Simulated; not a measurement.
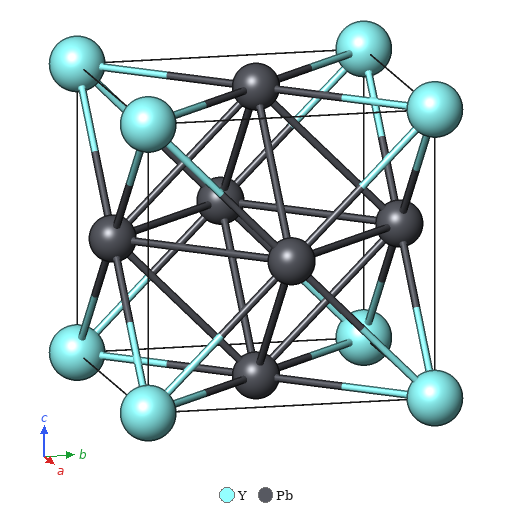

System: YPb₃, space group Pm-3m (No. 221). The picture shows the conventional cell.

Structure:
```yaml
crystal:
  lattice:
    - [4.82300, 0.00000, 0.00000]
    - [0.00000, 4.82300, 0.00000]
    - [0.00000, 0.00000, 4.82300]
  atoms:
    - { symbol: Y, position: [0.00000, 0.00000, 0.00000] }
    - { symbol: Pb, position: [0.00000, 0.50000, 0.50000] }
    - { symbol: Pb, position: [0.50000, 0.00000, 0.50000] }
    - { symbol: Pb, position: [0.50000, 0.50000, 0.00000] }
```

How it was computed, with an electronic-structure code: periodic Kohn-Sham DFT of a crystal at fixed atoms, scaled to the stated factor times the given cell; pressure positive in compression. Level: PBEsol, no spin-orbit coupling.

```csv
setting,value
method,frozen-core PAW
relativity,scalar
k mesh,8×8×8
occupations,Fermi–Dirac
smearing width,0.08 eV
wave cutoff,420 eV
PAW set,soft_2
```

V(given) is 28.05 Å³/atom.

Describe the result: the pressure and largest field gradient Vzz against V/V(given). The V/V(given) takes the values 0.94, 0.98, 1.00, 1.01, 1.04.

The pressure falls from 3.342 GPa at V/V(given) 0.94 to −2.464 GPa at 1.04, and changes sign near 0.99. The largest field gradient Vzz falls from 32.560 1e21 V/m² at V/V(given) 0.94 to 31.101 1e21 V/m² at 1.04. The volume at zero pressure from a fit of the pressures is 27.8 Å³/atom. The bulk modulus from that fit is 56.9 GPa.

```json
{"V/V(given)": "0.94", "pressure (GPa)": "3.342", "largest field gradient Vzz (1e21 V/m²)": "32.560"}
{"V/V(given)": "0.98", "pressure (GPa)": "0.621", "largest field gradient Vzz (1e21 V/m²)": "31.958"}
{"V/V(given)": "1.00", "pressure (GPa)": "-0.525", "largest field gradient Vzz (1e21 V/m²)": "31.664"}
{"V/V(given)": "1.01", "pressure (GPa)": "-1.052", "largest field gradient Vzz (1e21 V/m²)": "31.520"}
{"V/V(given)": "1.04", "pressure (GPa)": "-2.464", "largest field gradient Vzz (1e21 V/m²)": "31.101"}
```

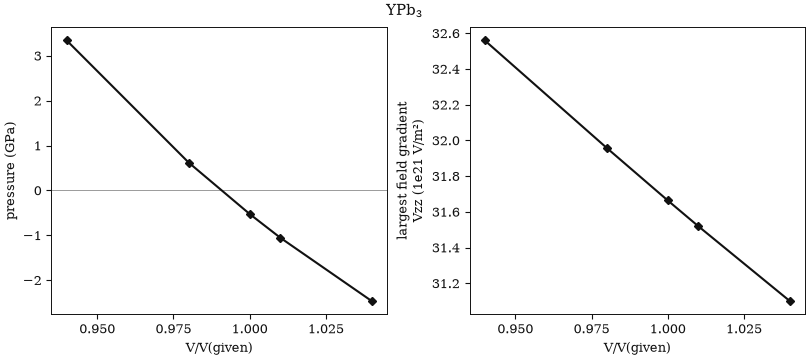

Keep in mind: PAW files made with PBE; field gradient without spin-orbit coupling on heavy atoms; no gap: field gradients move with the k mesh; no spin-orbit coupling on heavy atoms.

Timing: 5 timed runs behind this (inputs of 4 atoms) needed 8.5 to 26 s of wall time each (median 10 s), on one thread of Arm Neoverse V2. Launch command: `dft run input.yaml --threads 1 --pin off --max-ram 4096MiB --backend cpu --events-out ev --progress --plain --runs-dir out`. The hosts were shared, and the program was a development build.
